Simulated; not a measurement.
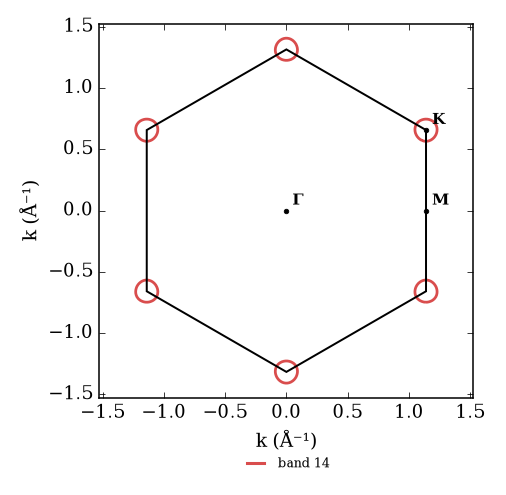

Constant-energy contours of a single layer of WS2 (space group of the slab cell P-6m2), 0.10 eV above the conduction-band minimum (one colour a band).

All numbers here come from DFT PBE, scalar-relativistic, plane waves, PAW; levels and slopes on a dense k mesh at the converged density. No spin polarisation. The levels come from a k mesh of 72×72×1 points. Unrelaxed database geometry. The cell comes from a database of computed structures, not from a measurement.

Masses come from a second pass at points close to the extrema; at the energies drawn a band may no longer be parabolic.

Where are the valleys, how many are there, and what are their masses?

Band 14 forms the conduction edge. Within this energy: two equivalent minima at K, mass 0.29 mₑ in all directions. Further from the edge, not drawn: six equivalent minima on the K–Γ line, 0.27 eV above the edge, principal masses 0.59 and 0.80 mₑ.

And the gap?

The gap is indirect, 1.79 eV at this level of theory (semilocal functionals give gaps that are too small, and can reorder valleys that lie close). It is nearly direct: the smallest vertical gap, at K, is only 1.80 eV, so the kind of gap isn't settled at this level. Another valley lies within 0.05 eV of an edge.

Spin-orbit coupling, left out here, can change the gap, its kind, the place of the band edges and the masses, since the compound holds W.

Time for the whole run: 2.5 min on 1 thread of Arm Neoverse V1 (shared host), peak memory 0.85 GiB.
